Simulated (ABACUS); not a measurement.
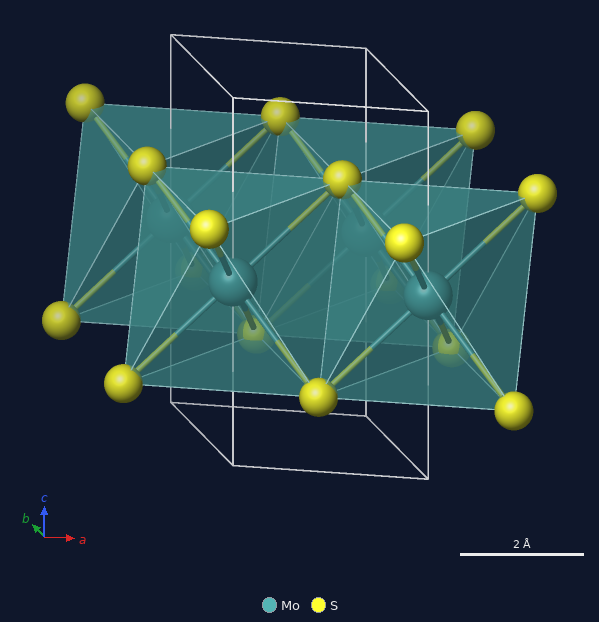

Figure 1. The structure (polyhedral view of the cell of the calculation, seen slightly off an axis; polyhedra are completed across the faces of the cell).

**MoS$_{2}$: single-point calculation at one volume of an equation of state (part 1 of 2)**

- system: MoS$_{2}$ (P-3m1, 3 atoms in the cell)
- method: Kohn-Sham DFT of a periodic cell, r2SCAN, SG15 ONCV 1.2 PBE, no spin polarisation (ABACUS 3.10.1)

The structure derives from a Materials Project entry. It belongs to a series of runs on one base structure; here: volume scaled by 1.02.

## What the program printed
```
ABACUS v3.10.1

               Atomic-orbital Based Ab-initio Computation at UStc

 ------------------------------------------------------------------------------------

 READING GENERAL INFORMATION
                           global_out_dir = OUT.MoS2/
                           global_in_card = INPUT
                               pseudo_dir = ./
                              orbital_dir = ./
                                    DSIZE = 4
                                    GSIZE = 1

 READING UNITCELL INFORMATION
                                    ntype = 2
                  lattice constant (Bohr) = 6.13942
              lattice constant (Angstrom) = 3.24884

 READING ATOM TYPE 1
                               atom label = Mo
                      L=0, number of zeta = 3
                      L=1, number of zeta = 2
                      L=2, number of zeta = 2
                      L=3, number of zeta = 1
             number of atom for this type = 1

 READING ATOM TYPE 2
                               atom label = S
                      L=0, number of zeta = 2
                      L=1, number of zeta = 2
                      L=2, number of zeta = 1
             number of atom for this type = 2

                        TOTAL ATOM NUMBER = 3
CARTESIAN COORDINATES ( UNIT =       6.139416163500 Bohr ).
    atom                   x                   y                   z     mag                  vx                  vy                  vz
tauc_Mo1            0.0000000000        0.0000000000        0.9779307099  0.0000        0.0000000000        0.0000000000        0.0000000000
tauc_S1            0.5000000000        0.2886751346        1.4564922121  0.0000        0.0000000000        0.0000000000        0.0000000000
tauc_S2           -0.0000000001        0.5773502692        0.4993692077  0.0000        0.0000000000        0.0000000000        0.0000000000

                          Volume (Bohr^3) = 391.967
                             Volume (A^3) = 58.0835

 Lattice vectors: (Cartesian coordinate: in unit of a_0)
                   +1                  +0                  +0
                 -0.5           +0.866025                  +0
                   +0                  +0            +1.95586
 Reciprocal vectors: (Cartesian coordinate: in unit of 2 pi/a_0)
                   +1            +0.57735                  -0
                   -0             +1.1547                  -0
                   +0                  -0           +0.511284
 The esolver type has been set to : ksdft_lcao

                PAO radial cut off (Bohr) = 10

 Read in pseudopotential file is Mo_ONCV_PBE-1.2.upf
                     pseudopotential type = NC
          exchange-correlation functional = PBE
                 nonlocal core correction = 0
                        valence electrons = 14
                                     lmax = 2
                           number of zeta = 0
                     number of projectors = 6
                           L of projector = 0
                           L of projector = 0
                           L of projector = 1
                           L of projector = 1
                           L of projector = 2
                           L of projector = 2
 XC functional updated to : MGGA_X_R2SCAN+MGGA_C_R2SCAN
          exchange-correlation functional = MGGA_X_R2SCAN+MGGA_C_R2SCAN
                PAO radial cut off (Bohr) = 10

 Read in pseudopotential file is S_ONCV_PBE-1.2.upf
                     pseudopotential type = NC
          exchange-correlation functional = PBE
                 nonlocal core correction = 0
                        valence electrons = 6
                                     lmax = 1
                           number of zeta = 0
                     number of projectors = 4
                           L of projector = 0
                           L of projector = 0
                           L of projector = 1
                           L of projector = 1
 XC functional updated to : MGGA_X_R2SCAN+MGGA_C_R2SCAN
          exchange-correlation functional = MGGA_X_R2SCAN+MGGA_C_R2SCAN
     initial pseudo atomic orbital number = 0

 SETUP THE ELECTRONS NUMBER
            electron number of element Mo = 14
      total electron number of element Mo = 14
             electron number of element S = 6
       total electron number of element S = 12
            AUTOSET number of electrons:  = 26
                           occupied bands = 13
                                   NLOCAL = 52
                                   NBANDS = 17
                                   NBANDS = 17
                                   NLOCAL = 52

%%%%%%%%%%%%%%%%%%%%%%%%%%%%%%%%%%%%%%%%%%%%%%%%%%%%%%%%%%%%%%%%%%%%%%%%%%%%%%%%%%%%%%%%%%%%%%%%%%%%%%%%%%
 Warning: the number of valence electrons in pseudopotential > 6 for Mo: [Kr] 4d5 5s1
 Pseudopotentials with additional electrons can yield (more) accurate outcomes, but may be less efficient.
 If you're confident that your chosen pseudopotential is appropriate, you can safely ignore this warning.
%%%%%%%%%%%%%%%%%%%%%%%%%%%%%%%%%%%%%%%%%%%%%%%%%%%%%%%%%%%%%%%%%%%%%%%%%%%%%%%%%%%%%%%%%%%%%%%%%%%%%%%%%%

 SETUP THE PLANE WAVE BASIS
 energy cutoff for charge/potential (unit:Ry) = 400
            fft grid for charge/potential = [ 40, 40, 80 ]
                        fft grid division = [ 5, 5, 4 ]
        big fft grid for charge/potential = [ 8, 8, 20 ]
                                     nbxx = 320
                                     nrxx = 32000

 SETUP PLANE WAVES FOR CHARGE/POTENTIAL
                    number of plane waves = 52931
                         number of sticks = 1039

 PARALLEL PW FOR CHARGE/POTENTIAL
     PROC   COLUMNS(POT)             PW
        1            260          13236
        2            260          13234
        3            260          13234
        4            259          13227
 --------------- sum -------------------
        4           1039          52931
                            number of |g| = 2372
                                  max |g| = 381.898
                                  min |g| = 1.33333

----------- Double Check Mixing Parameters Begin ------------
mixing_type: broyden
mixing_beta: 0.7
mixing_gg0: 1
mixing_gg0_min: 0.1
mixing_ndim: 8
----------- Double Check Mixing Parameters End ------------

 LATTICE VECTORS: (CARTESIAN COORDINATE: IN UNIT OF A0)
                   +1                  +0                  +0
                 -0.5           +0.866025                  +0
                   +0                  +0            +1.95586
                       right hand lattice = 1
                                   NORM_A = 1
                                   NORM_B = 1
                                   NORM_C = 1.95586
                           ALPHA (DEGREE) = 90
                           BETA  (DEGREE) = 90
                           GAMMA (DEGREE) = 120

 The lattice vectors have been changed (STRU_SIMPLE.cif)

(for optimal symmetric configuration:)
                             BRAVAIS TYPE = 4
                     BRAVAIS LATTICE NAME = 04. Hexagonal cell
                                    ibrav = 4
                                    IBRAV = 4
                                  BRAVAIS = HEXAGONAL CELL
                       LATTICE CONSTANT A = 1
                                C/A RATIO = 1.95586
Original cell was already a primitive cell.
                        ROTATION MATRICES = 24
              PURE POINT GROUP OPERATIONS = 12
                   SPACE GROUP OPERATIONS = 12
                                       C2 = 3
                                       C3 = 2
                                       C4 = 0
                                       C6 = 0
                                       S1 = 3
                                       S3 = 0
                                       S4 = 0
                                       S6 = 2
                              POINT GROUP = D_3d
                                       C2 = 3
                                       C3 = 2
                                       C4 = 0
                                       C6 = 0
                                       S1 = 3
                                       S3 = 0
                                       S4 = 0
                                       S6 = 2
               POINT GROUP IN SPACE GROUP = D_3d

 SETUP K-POINTS
                                    nspin = 1
                   Input type of k points = Monkhorst-Pack(Gamma)
                                   nkstot = 147
                       right hand lattice = 1
(for reciprocal lattice: )
                             BRAVAIS TYPE = 4
                     BRAVAIS LATTICE NAME = 04. Hexagonal cell
                                    ibrav = 4
                       right hand lattice = 1
(for k-lattice: )
                             BRAVAIS TYPE = 4
                     BRAVAIS LATTICE NAME = 04. Hexagonal cell
                                    ibrav = 4
                       right hand lattice = 1
                        ROTATION MATRICES = 24
                               nkstot_ibz = 20
K-POINTS REDUCTION ACCORDING TO SYMMETRY
     IBZ    DIRECT_X    DIRECT_Y    DIRECT_Z  WEIGHT  ibz2bz
       1  0.00000000  0.00000000  0.00000000  0.0068       0
       2 -0.14285714  0.14285714  0.00000000  0.0408       1
       3 -0.28571429  0.28571429  0.00000000  0.0408       2
       4 -0.42857143  0.42857143  0.00000000  0.0408       3
       5 -0.14285714  0.28571429  0.00000000  0.0408       8
       6 -0.28571429  0.42857143  0.00000000  0.0816       9
       7  0.42857143  0.42857143  0.00000000  0.0408      10
       8  0.42857143  0.28571429  0.00000000  0.0408      16
       9  0.00000000  0.00000000  0.33333333  0.0136      49
      10 -0.14285714  0.14285714  0.33333333  0.0408      50
      11 -0.28571429  0.28571429  0.33333333  0.0408      51
      12 -0.42857143  0.42857143  0.33333333  0.0408      52
      13  0.42857143 -0.42857143  0.33333333  0.0408      53
      14  0.28571429 -0.28571429  0.33333333  0.0408      54
      15  0.14285714 -0.14285714  0.33333333  0.0408      55
      16 -0.14285714  0.28571429  0.33333333  0.0816      57
      17 -0.28571429  0.42857143  0.33333333  0.0816      58
      18  0.42857143  0.42857143  0.33333333  0.0816      59
      19  0.42857143 -0.28571429  0.33333333  0.0816      60
      20  0.42857143  0.28571429  0.33333333  0.0816      65

                               nkstot now = 20
[... K-POINTS DIRECT COORDINATES: 20 rows ...]

           k-point number in this process = 20
       minimum distributed K point number = 20
[... stars of the k points ...]

[... K-POINTS CARTESIAN COORDINATES: 20 rows ...]

[... K-POINTS DIRECT COORDINATES: 20 rows ...]

 SETUP PLANE WAVES FOR WAVE FUNCTIONS
     energy cutoff for wavefunc (unit:Ry) = 100
              fft grid for wave functions = [ 40, 40, 80 ]
                    number of plane waves = 8585
                         number of sticks = 313

 PARALLEL PW FOR WAVE FUNCTIONS
     PROC   COLUMNS(POT)             PW
        1             79           2149
        2             78           2144
        3             78           2144
        4             78           2148
 --------------- sum -------------------
        4            313           8585

 SET NONLOCAL PSEUDOPOTENTIAL PROJECTORS
 SET NONLOCAL PSEUDOPOTENTIAL PROJECTORS
 max number of nonlocal projetors among all species is 6

 -------------------------------------------
 SELF-CONSISTENT
 -------------------------------------------

 SETUP SEARCHING RADIUS FOR PROGRAM TO SEARCH ADJACENT ATOMS
                  longest orb rcut (Bohr) = 7
   longest nonlocal projector rcut (Bohr) = 2.64
                     search radius (Bohr) = 19.3
              searching radius is (Bohr)) = 19.3
         searching radius unit is (Bohr)) = 6.14
                         PeriodicBoundary = 1
                        Radius(unit:lat0) = 3.14
                                   glayer = [ 5, 5, 3 ]
                             glayer_minus = [ 4, 4, 2 ]

Find the coordinate range of the input atom(unit:lat0).
                                  min_tau = [ -6, -3.46, -3.41 ]
                                  max_tau = [ 6.5, 4.04, 5.37 ]
                                BoxNumber = [ 9, 9, 5 ]

 SETUP EXTENDED REAL SPACE GRID FOR GRID INTEGRATION
                          real space grid = [ 40, 40, 80 ]
                 big cell numbers in grid = [ 8, 8, 20 ]
             meshcell numbers in big cell = [ 5, 5, 4 ]
                        extended fft grid = [ 11, 11, 12 ]
                dimension of extened grid = [ 31, 31, 45 ]
                            UnitCellTotal = 75
              Atom number in sub-FFT-grid = 3
    Local orbitals number in sub-FFT-grid = 52
                                ParaV.nnr = 20790
                                 init_chg = atomic

 LCAO ALGORITHM --------------- ION=   1  ELEC=   1--------------------------------

 Density error is 0.0675959599344
----------------------------------------------------------
     Energy           Rydberg                 eV
----------------------------------------------------------
 E_KohnSham     -178.1027034500      -2423.2115961244
 E_Harris       -181.6069246301      -2470.8889712263
 E_Fermi        0.7433801906         10.1142063729
----------------------------------------------------------

 LCAO ALGORITHM --------------- ION=   1  ELEC=   2--------------------------------

 Density error is 0.0982193881911
----------------------------------------------------------
     Energy           Rydberg                 eV
----------------------------------------------------------
 E_KohnSham     -178.0553459386      -2422.5672641268
 E_Harris       -168.2472593126      -2289.1213995351
 E_Fermi        0.6775522563         9.2185713782
----------------------------------------------------------

 LCAO ALGORITHM --------------- ION=   1  ELEC=   3--------------------------------

 Density error is 0.0330696989
----------------------------------------------------------
     Energy           Rydberg                 eV
----------------------------------------------------------
 E_KohnSham     -178.1921905285      -2424.4291302893
 E_Harris       -180.9526545726      -2461.9871704131
 E_Fermi        0.7430849289         10.1101891307
----------------------------------------------------------

 LCAO ALGORITHM --------------- ION=   1  ELEC=   4--------------------------------

 Density error is 0.00340661714113
----------------------------------------------------------
     Energy           Rydberg                 eV
----------------------------------------------------------
 E_KohnSham     -178.2005399129      -2424.5427294913
 E_Harris       -178.0418892071      -2422.3841759018
 E_Fermi        0.7289473513         9.9178375191
----------------------------------------------------------

 LCAO ALGORITHM --------------- ION=   1  ELEC=   5--------------------------------

 Density error is 0.00080663557961
----------------------------------------------------------
     Energy           Rydberg                 eV
----------------------------------------------------------
 E_KohnSham     -178.2005710042      -2424.5431525104
 E_Harris       -178.1574981180      -2423.9571158290
 E_Fermi        0.7302158394         9.9350961854
----------------------------------------------------------

 LCAO ALGORITHM --------------- ION=   1  ELEC=   6--------------------------------

 Density error is 0.00016176126525
----------------------------------------------------------
     Energy           Rydberg                 eV
----------------------------------------------------------
 E_KohnSham     -178.2005733291      -2424.5431841432
 E_Harris       -178.1918464609      -2424.4244490095
 E_Fermi        0.7304775888         9.9386574687
----------------------------------------------------------
```

Command: `OMP_NUM_THREADS=1 mpirun -np 4 abacus > log`.
